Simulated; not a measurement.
What is the Fermi surface of SiOs in space group Pm-3m?

Input file:

```yaml
crystal:
  lattice:
    - [2.937789, 0.0, 0.0]
    - [0.0, 2.937789, 0.0]
    - [0.0, 0.0, 2.937789]
  atoms:
    - { symbol: Si, position: [0.5, 0.5, 0.5] }
    - { symbol: Os, position: [0.0, 0.0, 0.0] }
basis:
  ecutwfc: 420
kpoints:
  mp_grid: { grid: [14, 14, 14] }
hamiltonian:
  xc: pbe
scf:
  occupations: { method: gaussian, width: 0.05 }
output:
  forces: true
  eigenvalues: true
  eigenstates:
    nscf_kmesh: { grid: [34, 34, 34] }
    top_band: c6
    de_dk: true
    localisation: true
  stress: true
checkpoint:
  write: ck
  compress: false
  write_wavefunctions: false
  write_every: 100000
```

Run with:

```sh
dft run input.yaml --threads 1 --pin off --max-ram 3072MiB --backend cpu --events-out ev --progress --plain --runs-dir out
```

These are results of DFT PBE, scalar-relativistic, plane waves, PAW; levels and slopes on a dense k mesh at the converged density, not measurements. No spin polarisation. Mesh 34×34×34, interpolated with the band slopes. Unrelaxed database geometry (residual pressure 6 GPa). The cell comes from a database of computed structures, not from a measurement.

Three bands cross the Fermi level; this is a three-dimensional metal. The density of states at the Fermi level is 0.29 states/eV per primitive cell. The intraband plasma frequency is 5.7 eV in all directions.

Band 9: one hole pocket centred at R (0.43 % of the zone); mean Fermi speed 14 × 10⁵ m/s.
Band 10: one hole pocket centred at R (2.2 % of the zone); mean Fermi speed 12 × 10⁵ m/s.
Band 11: one electron pocket in a ring or shell around R (2.6 % of the zone); mean Fermi speed 10 × 10⁵ m/s.
A pocket cut by a face of the zone is counted once with the part on the opposite face.

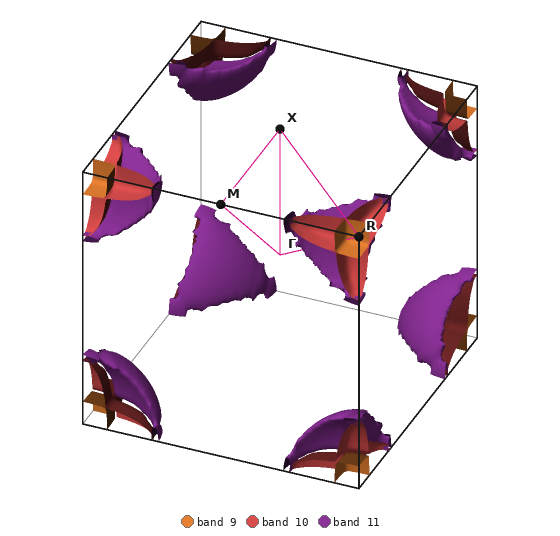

Each colour is one band. The brighter face of a sheet looks towards empty states.

Spin-orbit coupling is left out; with Os it can split, shift or remove sheets. Necks and pockets thinner than about two mesh steps aren't resolved, so separate pockets may in truth be joined.

Time for the whole run: 17 s on 1 thread of Arm Neoverse V2, on a shared host, peak memory 0.46 GiB.
